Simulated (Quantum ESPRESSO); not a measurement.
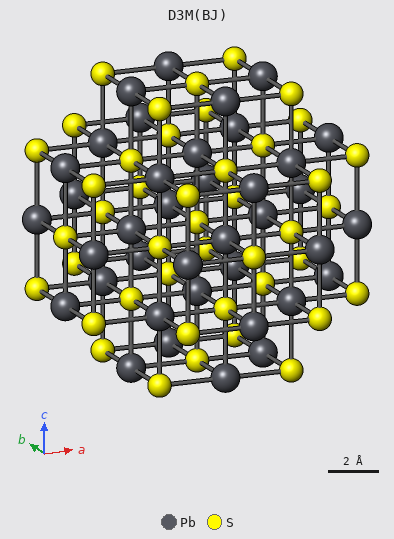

Solid PbS (set up in Fm-3m), relaxed (cell and atoms) with several dispersion corrections. The picture shows the result with D3M(BJ). The picture is a ball-and-stick view of the conventional cell (4 times the calculation's cell), seen slightly off an axis. Lengths and directions refer to the drawn axes.

Computed with Quantum ESPRESSO 7.5: PBE, PseudoDojo 0.4.1 SR PBE standard. Settings: plane-wave cutoff 761.9 eV; k-point mesh 8 × 8 × 8; occupations fermi-dirac; smearing width 0.05 eV; no spin polarisation.

```
dispersion correction  volume (Å³/atom)  a (Å)
                   D2                 ?      ?
              D3M(BJ)            23.861  5.758
                 none            27.122  6.009
                   D3            26.718  5.979
               D3(BJ)            26.216  5.941
```

Question: Fill in the missing row.

Answer: With D2 the volume falls between D3M(BJ) (23.861) and D3(BJ) (26.216). The calculation gives 25.968 Å³/atom (a = 5.923 Å). In order of volume: D3M(BJ) < D2 < D3(BJ) < D3 < none; the spread is 13.7 %.

Whether another phase lies lower wasn't checked.

Time and hardware: 5 timed runs behind this (inputs of 2 atoms) took 40 to 57 s of wall time each (median 48 s), on one thread of Intel Xeon Platinum 8581C (Emerald Rapids). Among them: PBE+D2 cell relaxation, 40 s; PBE+D3 cell relaxation, 50 s. The times give a sense of scale, and aren't a controlled comparison. The hosts were shared, so the times are rough.
